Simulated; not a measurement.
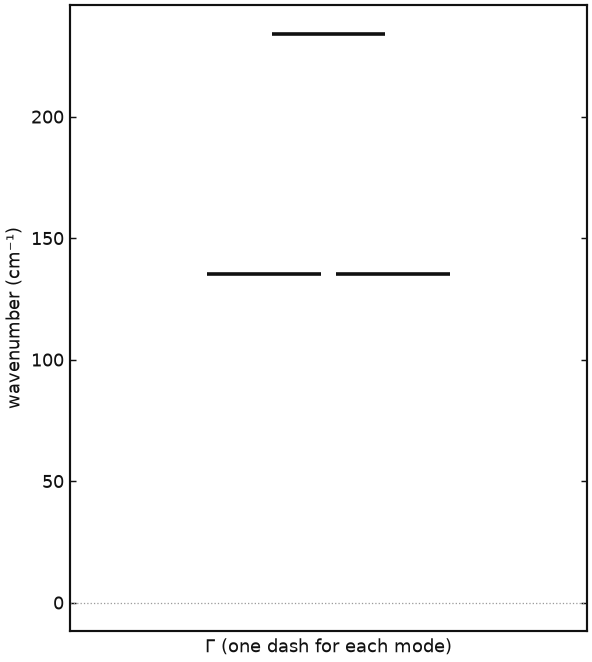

Plotted: zone-centre optical phonon frequencies (the three acoustic modes are left out) for Ir, space group P6_3/mmc (No. 194).

Cell as given: a = 2.662 Å, b = 2.662 Å, c = 4.320 Å, α = 90.00°, β = 90.00°, γ = 120.00°; 2 atoms.

Calculation: harmonic phonon frequencies at the zone centre with atoms at rest in the given cell, without the long-range term of polar modes, the three translations left out, imaginary frequencies are negative; plane waves with PAW datasets, Γ-centred k mesh. Level: LDA, no spin polarisation.

| setting | value |
| --- | --- |
| wave cutoff | 420 eV |
| k mesh | 18×18×10 |
| occupations | Fermi–Dirac |
| smearing width | 0.15 eV |
| pressure | 22 GPa |
| phonon method | linear response |

This calculation gives: highest mode 234.2 cm⁻¹ and lowest optical mode 135.4 cm⁻¹.

Now the cell is expanded by 3.7 % in volume, to 13.76 Å³/atom, with shape and atoms relaxed (pressure 5 GPa against 22). How do these quantities change?

The highest mode falls from 234.2 to 212.4 cm⁻¹ (−9.3 %) and the lowest optical mode falls from 135.4 to 126.6 cm⁻¹ (−6.5 %). The shift of the highest mode amounts to a Grüneisen parameter of 2.66.

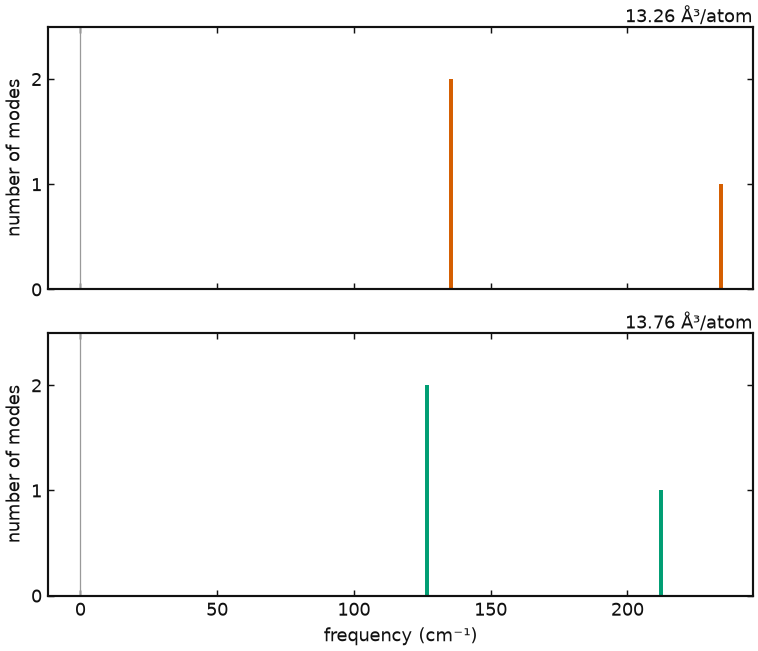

The two results together.

For both, limits of the calculation: metal sensitive to the k mesh.

Of two timed runs behind this (LDA phonon), the shorter took 2.4 min of wall time and the longer 2.5 min, on one thread of AMD EPYC (Zen 3). Launch command: `dft run input.yaml --threads 1 --pin off --max-ram 3072MiB --backend cpu --events-out ev --progress --plain --runs-dir out`. The hosts were shared, so the times are rough. The program was a development build.
